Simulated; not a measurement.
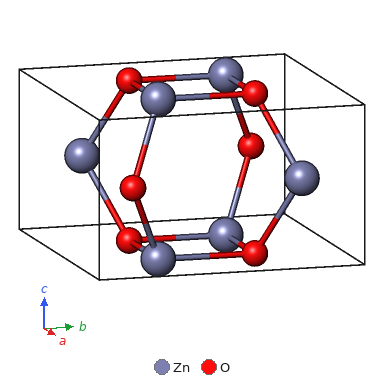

System: ZnO, space group P4_2/mnm (No. 136). The picture shows the conventional cell.

Input of the run:
```
crystal:
  lattice:
    - [5.5158576328, 0.0, 0.0]
    - [0.0, 5.5158576328, 0.0]
    - [0.0, 0.0, 3.2398989359]
  atoms:
    - { symbol: Zn, position: [0.1819533415, 0.1819533415, 0.5] }
    - { symbol: Zn, position: [0.8180466585, 0.8180466585, 0.5] }
    - { symbol: Zn, position: [0.6819533415, 0.3180466585, 0.0] }
    - { symbol: Zn, position: [0.3180466585, 0.6819533415, 0.0] }
    - { symbol: O, position: [0.8180976984, 0.1819023016, 0.5] }
    - { symbol: O, position: [0.1819023016, 0.8180976984, 0.5] }
    - { symbol: O, position: [0.6819023016, 0.6819023016, 0.0] }
    - { symbol: O, position: [0.3180976984, 0.3180976984, 0.0] }
basis:
  ecutwfc: 420
kpoints:
  mp_grid: { grid: [6, 6, 8] }
hamiltonian:
  xc: pbesol
scf:
  occupations: { method: fixed }
output:
  eigenvalues: true
phonons:
  method: dfpt
  dielectric: true
  rigid_motions: translations
  eigenvectors: true
```

Command:
```bash
dft run input.yaml --threads 2 --pin off --max-ram 7168MiB --backend cpu --events-out ev --progress --plain --runs-dir out
```

Method: infrared-active and silent optical phonons at the zone centre of an insulator with atoms at rest in the given cell, intensity summed over the level, zero macroscopic field, imaginary frequencies are negative; PAW. Level: PBEsol, no spin polarisation.

| setting | value |
| --- | --- |
| wave cutoff | 420 eV |
| k mesh | 6×6×8 |
| occupations | fixed |
| pressure | 0 GPa |

Predict the infrared spectrum of the zone-centre phonons.

The strongest infrared line is at 356.2 cm⁻¹, followed by 438.6 (65 % of it) and 482.4 (14 % of it).

```
frequency (cm⁻¹)  degeneracy  infrared ((D/Å)²/amu)
            48.2           1                      0
            80.0           2                      0
           126.7           1                      0
           157.1           1                      0
           158.9           1                      0
           208.5           2                   1.71
           280.5           1                      0
           285.6           1                      0
           356.2           2                   52.7
           425.9           1                      0
           438.6           1                     34
           466.2           2                      0
           482.4           2                   7.41
           486.3           1                      0
           511.1           1                      0
           572.3           1                      0
```

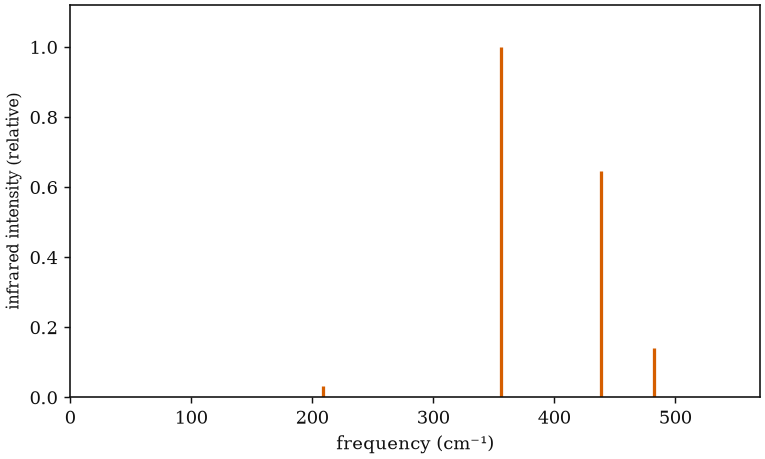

The spectrum is scaled to its strongest line. These are zero-field (TO) frequencies; inactive modes don't show.

Keep in mind: response not fully shown to be converged on the k mesh.

Cost: the PBEsol phonon run behind this took 10 min of wall time on 2 threads of Intel Xeon at 2.5 GHz (Skylake/Cascade Lake), with a peak memory of 2.8 GiB. The host was shared, and the program was a development build.
